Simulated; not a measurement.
Structure data:

```cif
data_structure
_symmetry_space_group_name_H-M 'P 1'
_symmetry_Int_Tables_number 1
_cell_length_a 5.5507
_cell_length_b 5.5507
_cell_length_c 5.5507
_cell_angle_alpha 90.000
_cell_angle_beta 90.000
_cell_angle_gamma 90.000
_cell_volume 171.02
loop_
_atom_site_label
_atom_site_type_symbol
_atom_site_fract_x
_atom_site_fract_y
_atom_site_fract_z
_atom_site_occupancy
Zn1 Zn 0.00000 0.00000 0.00000 1
S1 S 0.25000 0.25000 0.25000 1
Zn2 Zn 0.00000 0.50000 0.50000 1
S2 S 0.25000 0.75000 0.75000 1
Zn3 Zn 0.50000 0.00000 0.50000 1
S3 S 0.75000 0.25000 0.75000 1
Zn4 Zn 0.50000 0.50000 0.00000 1
S4 S 0.75000 0.75000 0.25000 1
```

Before looking at a picture, describe the arrangement of atoms.

The structure is one of ZnS. Symmetry: F-43m (No. 216), face-centred cubic lattice. It belongs to the family called zinc blende (sphalerite type). The cell comprises 4 formula units: 4 Zn, 4 S. Around each Zn lie four S in a tetrahedral arrangement at 2.40 Å. About every S there are four Zn in a tetrahedral arrangement at 2.40 Å. The bonds build a three-dimensional framework.

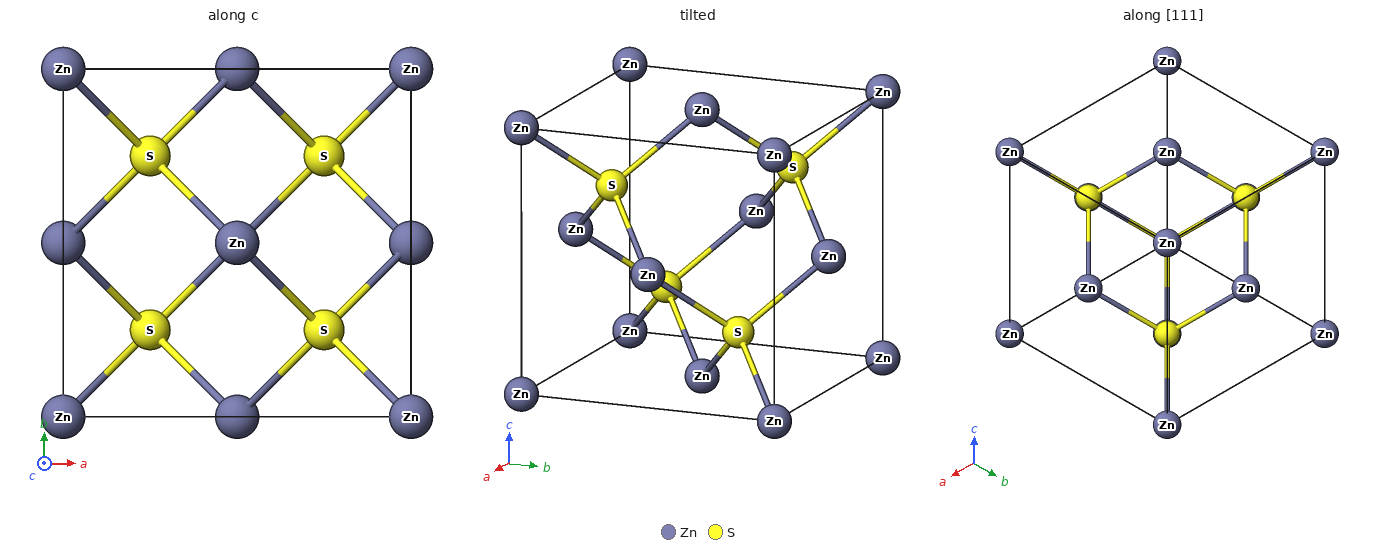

Crystal structure, ball-and-stick style, seen along the c axis, slightly off an axis and along [111]. The conventional unit cell is drawn as a box. Colours: zinc blue, sulfur yellow.

Provenance: a structure as deposited in the Crystallography Open Database. The cell was then strained or its atoms displaced on purpose. A calculation with the program used it as input.

At this level of theory the run's own cell isn't at rest (stretched, at -6 GPa), so its distances can differ from those at equilibrium, the more so the softer the solid.

Timing: the r2SCAN single point behind this (2 atoms in its input) needed 1.9 s of wall time on 2 threads of AMD EPYC 7R43 (Zen 3), with a peak memory of 0.49 GiB. The command was `dft run input.yaml --threads 2 --pin off --max-ram 5120MiB --backend cpu --events-out ev --progress --plain --runs-dir out`. The host was shared, and the program was a development build.
